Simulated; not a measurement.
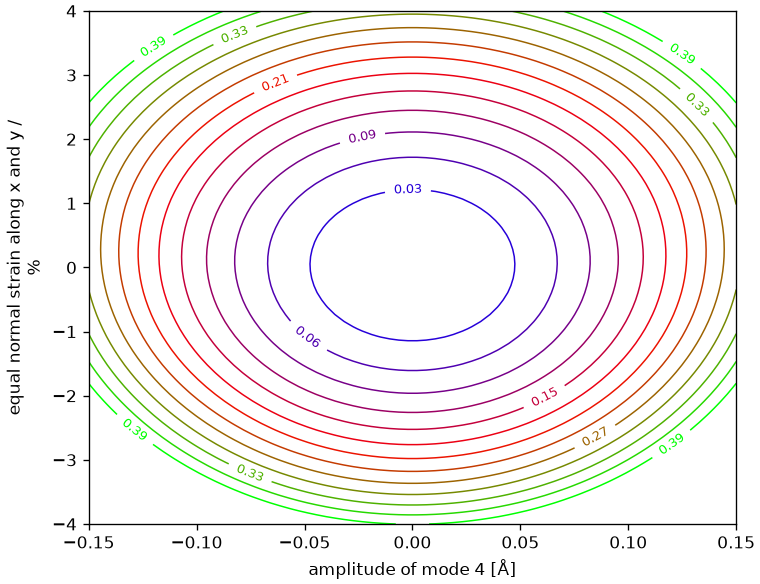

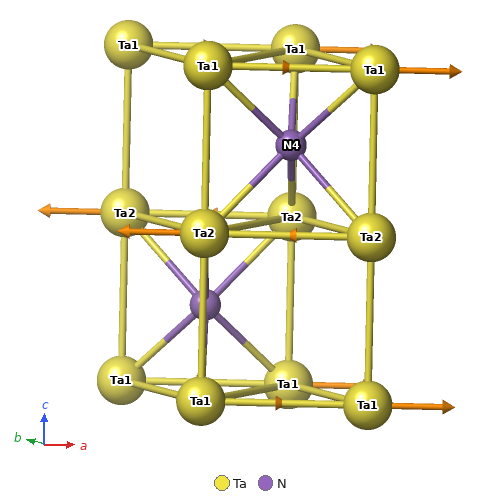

Energy landscape of TaN (P6_3/mmc, No. 194; 4 atoms in the cell). 
- The energy is mapped over a normal mode and a strain (zone-centre modes of the 4-atom cell of this scan) (x along [1 0 0], y along [1 2 0], z along [0 0 1] of the conventional cell).
- The first coordinate is: amplitude of mode 4 (142 cm⁻¹), largest displacement in the unstrained cell; the second: equal normal strain along x and y.
- Nothing is relaxed (the pattern is fixed in fractional coordinates).
- Grid: 7 × 7 points; 28 points were computed and 21 follow by symmetry.
- Points are written as (first, second).
- All energies are given in eV per cell relative to the lowest grid point.
- The calculation used DFT PBE, scalar-relativistic, plane waves, PAW. Settings: cutoff 520 eV, k-mesh 15×15×8 in the order of the run's cell vectors, gaussian smearing 0.15 eV, no spin polarisation.

Drawn: contour lines labelled in eV (none above 0.39). Between grid points the surface is interpolated. The second picture is the structure at the lowest point

Question: Where are the wells?

Answer: The lowest grid point is at (0.00 Å, 0.00 %). No other kind of well shows on this grid. The highest grid point, (−0.15 Å, −4.00 %), lies 0.727 eV above the lowest.

The input of one point:

```yaml
crystal:
  lattice:
    - [2.9168996769, 0.0, 0.0]
    - [-1.4584498385, 2.5261092205, 0.0]
    - [0.0, 0.0, 5.9142266377]
  atoms:
    - { symbol: Ta, position: [0.0, 0.0, 0.0] }
    - { symbol: Ta, position: [0.0, 0.0, 0.5] }
    - { symbol: "N", position: [0.3333333333, 0.6666666667, 0.25] }
    - { symbol: "N", position: [0.6666666667, 0.3333333333, 0.75] }
basis:
  ecutwfc: 520.0
kpoints:
  mp_grid: { grid: [15, 15, 8] }
hamiltonian:
  xc: pbe
  pseudopotentials: { kind: paw, paw: { folder: soft_1 } }
scf:
  occupations: { method: gaussian, width: 0.15 }
output:
  forces: true
  stress: true
  eigenvalues: true
```

Each point was launched as `dft run input.yaml --threads 2 --pin off --max-ram 4096MiB --backend cpu --events-out ev --progress --plain --runs-dir out`. Time for the 28 points that were run: 12 min on 2 threads of Arm Neoverse N1, on a shared host.
